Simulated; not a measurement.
SnS$_{2}$: field-gradient calculation

SnS$_{2}$ (P-3m1, 3 atoms in the cell), computed with DFT, r2SCAN, plane-wave PAW, default files, scalar-relativistic, no spin polarisation.

It belongs to a series of runs on one base structure; here: functional r2SCAN at the relaxed positions. Figures and captions count atoms from 1; the log counts them from 0 in places.

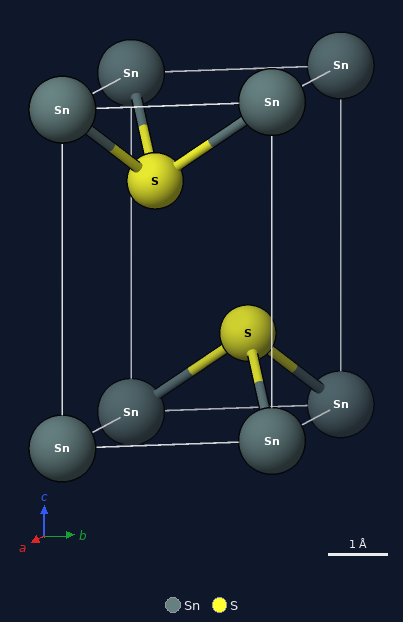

The input geometry (ball-and-stick view of the cell of the calculation, seen slightly off an axis). Near neighbours in the crystal (not all of them lie inside the picture): Sn has 6 S at 2.57 Å; S has 3 Sn at 2.57 Å.

Input:
```yaml
crystal:
  lattice:
    - [3.639, 0.0, 0.0]
    - [-1.8195, 3.1514664444, 0.0]
    - [0.0, 0.0, 5.868]
  atoms:
    - { symbol: Sn, position: [0.0, 0.0, 0.0] }
    - { symbol: S, position: [0.3333333333, 0.6666666667, 0.2535624544] }
    - { symbol: S, position: [0.6666666667, 0.3333333333, 0.7464375456] }
kpoints:
  mp_grid: { grid: [10, 10, 6] }
scf:
  occupations: { method: fermi_dirac, width: 0.01 }
hamiltonian:
  xc: r2scan
  pseudopotentials: { kind: paw }
output:
  forces: true
  stress: true
  populations: true
  efg:
    quadrupole_moments_barn: { Sn: -0.132, S: -0.0694 }
    contact_densities: true
```

Hardware: 1 thread of Arm Neoverse V2, 24 GiB of memory available, shared host.

Command:
```bash
dft run input.yaml --threads 1 --pin off --max-ram 3072MiB --backend cpu --events-out ev --progress --plain --runs-dir out
```

What the program printed:
```
Sn: output.efg is read without spin–orbit coupling, which moves field gradients at and beside such atoms by some per cent and up to a factor of two; PAW files take it under magnetization.noncollinear and magnetization.spin_orbit
Engine: dft, aarch64-unknown-linux-gnu
Pseudopotentials: kind: paw
Pseudopotential: Sn, paw, valence charge 14, recommended cutoff 500 eV (meta_gga), Sn.paw
Pseudopotential: S, paw, valence charge 6, recommended cutoff 500 eV (meta_gga), S.paw
Functional definition: r2SCAN
  parameter k0 = 0.174
  parameter k1 = 0.065
  parameter a1 = 4.9479
  exchange = r2scan_x(k0 = k0, k1 = k1, a1 = a1)
  correlation = r2scan_c
Crystal: 3 atoms, lattice volume = 67.295 Å³
Basis set: ecut = 500 eV, 1737 PW (Γ), exchange–correlation on 108×108×180 points (64 copies of the dense FFT grid, shifted against one another)
Bands: 17, of which v1, the nominal top of the filled ones, is band 13 counted from 1 (12 counted from 0)
Symmetry: 12 space group operations
Space group: P-3m1 (ITA 164), of the structure as read, at distance tolerance 4.1e-5 Å
k-points: 72 of 600
Non-local potential: Sn, projectors of the file, l = 0: 2, l = 1: 2, l = 2: 2, l = 3: 2
Non-local potential: S, projectors of the file, l = 0: 2, l = 1: 2, l = 2: 2
PAW form: soft (Blöchl's): semilocal exchange-correlation on the pseudo side does not see the compensation charge
PAW frozen core: Sn, regenerated for the run's functional (the file was generated under x = pbe(κ = 0.804, μ = 0.2195149727645171), c = pbe(β = 0.06672455060314922))
PAW frozen core: S, regenerated for the run's functional (the file was generated under x = pbe(κ = 0.804, μ = 0.2195149727645171), c = pbe(β = 0.06672455060314922))
PAW one-centre angular grid: Sn, 590 points (default); XC on 249 of its mesh's 2787 points in the sphere
PAW one-centre angular grid: S, 302 points (default); XC on 160 Gauss nodes
Initial density: superposition of atomic densities (neutral atoms: chi_scale 0, normalization atom), corrected by the library's trained network
Initial wavefunctions: pseudopotential atomic-orbital guess
Functional: x = r2scan, c = r2scan; τ floored in thin density (d = 2e-4 eV/Å³)
SCF iter   1: F=—  HF=-7851.683801 eV  |F-HF|=—  |Δ(HF+E_count)|=         —  Δρ=6.31e-3  dr2=1.72e-2  dr2_τ=1.71e-2  ethr=1.77e-3  ⟨swp⟩=6.7  Hψ=7415  notcnv=0
preconditioner: auto → Resta (q_TF=auto, 2.328 Å⁻¹)  ε∞=2.9  [insulator: Δε(μ)=1.690 eV  Ē_g=16.901 eV  σ=0.010 eV  W_gap=1.00  n_scr=22 (ndim 8)  ℏωp=23.1 eV  f_vac=0.020  D(μ)=0.00/eV (n_scr^D=0)  ε∞_Penn≈2.9]
SCF iter   2: F=—  HF=-7851.712106 eV  |F-HF|=—  |Δ(HF+E_count)|=   2.83e-2  Δρ=3.50e-3  dr2=5.43e-3  dr2_τ=6.56e-5  ethr=6.61e-5  ⟨swp⟩=2.4  Hψ=2704  notcnv=0
SCF iter   3: F=—  HF=-7851.711777 eV  |F-HF|=—  |Δ(HF+E_count)|=   3.29e-4  Δρ=4.97e-4  dr2=1.47e-4  dr2_τ=1.40e-5  ethr=2.09e-5  ⟨swp⟩=2.9  Hψ=2034  notcnv=0
SCF iter   4: F=—  HF=-7851.711733 eV  |F-HF|=—  |Δ(HF+E_count)|=   4.38e-5  Δρ=1.15e-4  dr2=5.93e-6  dr2_τ=9.01e-7  ethr=5.65e-7  ⟨swp⟩=2.0  Hψ=2446  notcnv=0
SCF iter   5: F=—  HF=-7851.711738 eV  |F-HF|=—  |Δ(HF+E_count)|=   4.94e-6  Δρ=3.77e-5  dr2=7.00e-7  dr2_τ=1.98e-8  ethr=2.28e-8  ⟨swp⟩=2.0  Hψ=1656  notcnv=0
SCF iter   6: F=-7851.711739 eV  HF=-7851.711739 eV  |F-HF|=2.31e-8  |Δ(HF+E_count)|=   6.54e-7  Δρ=7.30e-6  dr2=5.86e-8  dr2_τ=2.11e-9  ethr=3.85e-10  ⟨swp⟩=6.6  Hψ=6213  notcnv=0
SCF 1 converged in 6 iterations: F = -7851.711739 eV  dr2 = 5.86e-8
  greatest PAW one-centre occupation: 0.993 electrons in one spin orbital (limit 2), on the Sn atom at site 0 (counted from 0), in its partial waves of l = 2
```

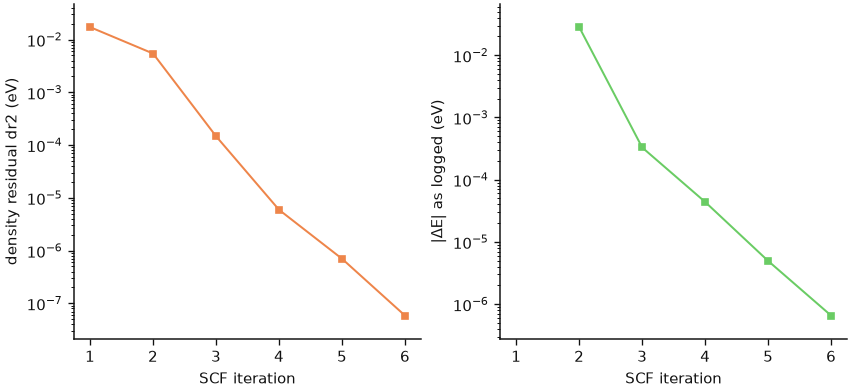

Convergence of the self-consistent field: density residual dr2 and size of the energy change against the SCF iteration. The residual falls at every step.

```
SCF converged after 6 iterations
Free energy (F): -7851.711739 eV
Harris-Foulkes:  -7851.711739 eV  (|F-HF|=2.31e-8)
Internal energy: -7851.711739 eV  (E = F + TS)
E sigma→0 (E₀):  -7851.711739 eV
Fermi energy:    7.263029 eV
--- Per-component energies (eV) ---
  E_band       = -131.891569
  E_kinetic    = 400.042074
  E_local      = -1557.194277  (includes V_loc(G=0)·N_el)
  E_nonlocal   = 26.208464
  E_hartree    = 829.579303
  E_xc         = -555.787913
  E_vxc        = -290.326404  (∫ρ·V_xc dr)
  E_paw        = -5385.356779  (= ΣΔE_a)
  E_vpaw       = -384.874722  (= ΣTr[D̂ρ^β])
  E_aug_tail   = 0.000002  (compensation charges beyond the density's cutoff)
  E_vtau       = 15.087852  (kinetic-family band-sum trace: ∫τ·v_τ [+ j·A + Jᵃ·Aᵃ] dr)
  E_ewald      = -1609.718399
  E_core_change = 0.515786  (= ΣΔE_core)
  E_smearing   = -0.000000  (= −TS)
  E_closure    = 0.000000  (closes the sum)
  Σ components = -7851.711739   (vs F -7851.711739, Δ=0.00e0)
--- Forces (eV/Å), atoms counted from 1 ---
  atom   1  Sn     0.00000000     0.00000000     0.00000000
  atom   2  S      0.00000000     0.00000000    -0.27536432
  atom   3  S      0.00000000    -0.00000000     0.27536432
  max |Σ_I F_I| component: 1.31e-31 eV/Å
--- Stress (GPa, compression-positive) ---
        1.596549       0.000000       0.000000
        0.000000       1.596549       0.000000
        0.000000       0.000000       0.119303
  P = ⅓ Tr σ = 1.1041 GPa (11.041 kbar)
--- PAW observables at the nuclei: V_zz in 10²¹ V/m², potentials from the cell's mean, atoms counted from 1 ---
  atom   1  Sn V_zz =    +0.620258   η = 0.0000   by run symmetry: allowed   C_q = -1.9797 MHz
            electrostatic potential = -8169.929268 V   contact ρ = 1235514.569394 e/Å³
  atom   2  S  V_zz =    -3.923070   η = 0.0000   by run symmetry: allowed   C_q = +6.5832 MHz
            electrostatic potential = -1633.864176 V   contact ρ = 19741.840406 e/Å³
  atom   3  S  V_zz =    -3.923070   η = 0.0000   by run symmetry: allowed   C_q = +6.5832 MHz
            electrostatic potential = -1633.864176 V   contact ρ = 19741.840406 e/Å³
--- Band table (eV; the first three rows and the last of 72) ---
  k-point 0: bands = ["-15.2626", "-15.2626", "-15.2066", "-15.1826", "-15.1826", "-7.9714", "-5.8798", "0.5888", "5.7804", "5.7804", "6.0449", "6.0449", "6.4013", "8.8030", "10.6162", "12.3218", "12.3218"]
  k-point 1: bands = ["-15.2626", "-15.2626", "-15.2066", "-15.1827", "-15.1827", "-7.9278", "-5.9799", "0.8319", "5.7459", "5.7459", "5.8510", "6.0926", "6.0926", "9.1953", "10.6411", "12.2457", "12.2457"]
  k-point 2: bands = ["-15.2626", "-15.2626", "-15.2065", "-15.1827", "-15.1827", "-7.8286", "-6.1856", "1.4167", "4.8725", "5.6965", "5.6965", "6.1686", "6.1686", "9.7587", "10.6879", "12.1017", "12.1017"]
  k-point 71: bands = ["-15.3023", "-15.2723", "-15.1935", "-15.1790", "-15.1517", "-5.5686", "-5.3117", "-0.7005", "2.0788", "2.3339", "2.9375", "5.9540", "6.0620", "9.6977", "12.0791", "12.3143", "13.9082"]
--- Löwdin populations: 3 sites ---
  site symbol       q [e]
     0     Sn     13.1346
     1      S      6.3540
     2      S      6.3540
  spilling = 0.006051 (of n_electrons = 26.000000)
```

File populations.tsv:
```
# site	symbol	l	j	q
# orbitals = lowdin
# n_electrons = 26.000000
# spilling = 0.006051
0	Sn	0_5S	-	1.182807
0	Sn	1_5P	-	1.954082
0	Sn	2_4D	-	9.997724
1	S	0_3S	-	1.782292
1	S	1_3P	-	4.571735
2	S	0_3S	-	1.782292
2	S	1_3P	-	4.571735
```

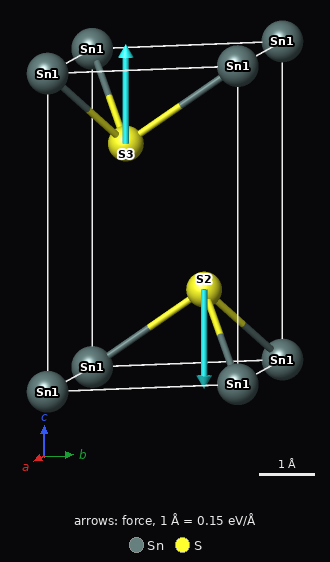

Forces on the atoms as teal arrows (ball-and-stick view of the cell of the calculation, seen slightly off an axis; atoms are numbered from 1 in the order of the input). The largest act on S2, S3 (0.28 eV/Å). The geometry is not a stationary point of this energy.

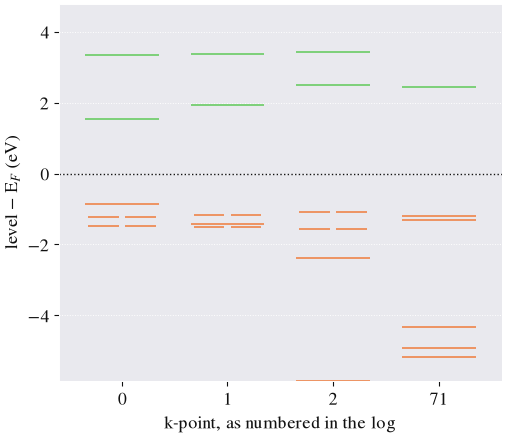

Kohn–Sham levels near the Fermi level (dotted) at the few k-points that the log prints; levels within 0.02 eV of each other stand side by side. Among these points the highest filled and lowest empty levels are 2.40 eV apart; the gap on the full mesh, 1.70 eV, has an edge at a point that isn't printed.

Results in brief:

| quantity | value |
| --- | --- |
| outcome | converged |
| space group (tolerance 0.01 Å) | P-3m1 (164) |
| electrons treated | 26 |
| free energy | −7851.7117 eV |
| Fermi energy | 7.263 eV |
| gap on the k-point mesh | 1.70 eV |
| pressure | 1.10 GPa |
| field gradient V_zz (10²¹ V/m²) | Sn 0.62, S −3.92, S −3.92 |
| largest force (length of the vector) | 0.275 eV/Å |
| wall time | 14 s |
| peak memory | 0.53 GiB |

Warnings of the run: the field gradients leave out spin–orbit coupling.
